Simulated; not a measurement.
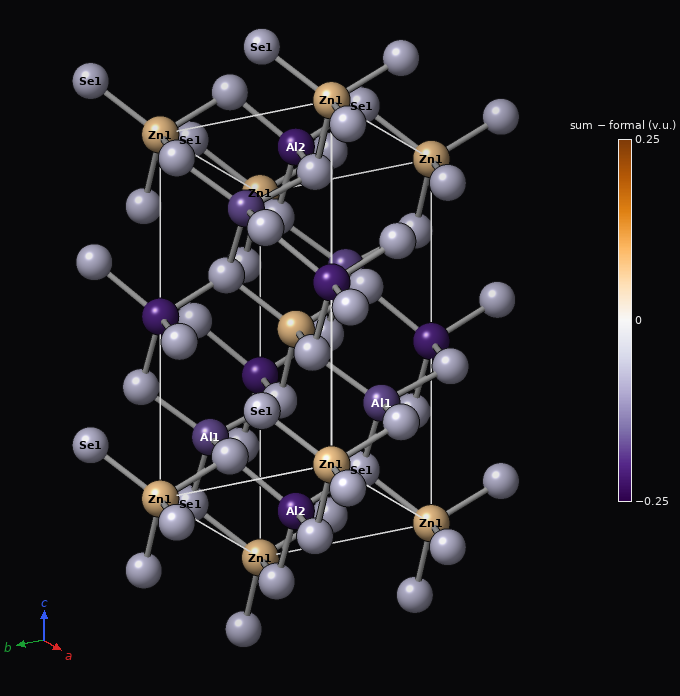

Atoms of Al2ZnSe4 in space group I-4 coloured by their computed bond-valence sum less the size of their formal valence (view from a free direction).

Bond valence s = exp((R0 − d)/b), R0 fitted to published crystal structures with b = 0.37 Å; R0 in Å: Al3+–Se 2.268; Zn2+–Se 2.221.

Origin of the cell: the end point of a relaxation with the program, DFT, r2SCAN, plane waves, PAW.

```
Al Zn Se
1.0
     5.57262    0.00000    0.00000
     0.00000    5.57262    0.00000
     0.00000    0.00000   10.90133
Al Zn Se
4 2 8
Direct
  0.50000 0.00000 0.25000
  0.50000 0.50000 0.00000
  0.00000 0.50000 0.75000
  0.00000 0.00000 0.50000
  0.00000 0.00000 0.00000
  0.50000 0.50000 0.50000
  0.75122 0.26143 0.13129
  0.76143 0.74878 0.36871
  0.23857 0.25122 0.36871
  0.24878 0.73857 0.13129
  0.25122 0.76143 0.63129
  0.26143 0.24878 0.86871
  0.73857 0.75122 0.86871
  0.74878 0.23857 0.63129
```

Site labels: Al1 at 0.500, 0.000, 0.250; Al2 at 0.500, 0.500, 0.000; Zn1 at 0.000, 0.000, 0.000; Se1 at 0.751, 0.261, 0.131.

**Give the sums of all sites.**

```json
{"site": "Al1", "x, y, z": "0.500, 0.000, 0.250", "formal valence": "+3", "bond-valence sum": "2.83", "difference": "-0.17"}
{"site": "Al2", "x, y, z": "0.500, 0.500, 0.000", "formal valence": "+3", "bond-valence sum": "2.80", "difference": "-0.20"}
{"site": "Zn1", "x, y, z": "0.000, 0.000, 0.000", "formal valence": "+2", "bond-valence sum": "2.07", "difference": "0.07"}
{"site": "Se1", "x, y, z": "0.751, 0.261, 0.131", "formal valence": "−2", "bond-valence sum": "1.92", "difference": "-0.08"}
```

**Is the structure strained by this measure?**

The global instability index (root mean square of the differences over all atoms) is 0.12 v.u.: moderate strain, common in real structures.

Run time: the r2SCAN relaxation behind this (7 atoms in its input) took 2.3 min of wall time on 2 threads of AMD EPYC 7R13 (Zen 3), with a peak memory of 1.1 GiB. Launch command: `dft run input.yaml --threads 2 --pin off --max-ram 29491MiB --backend cpu --events-out ev --progress --plain --runs-dir out`. The host was shared with other jobs. The program was a development build.
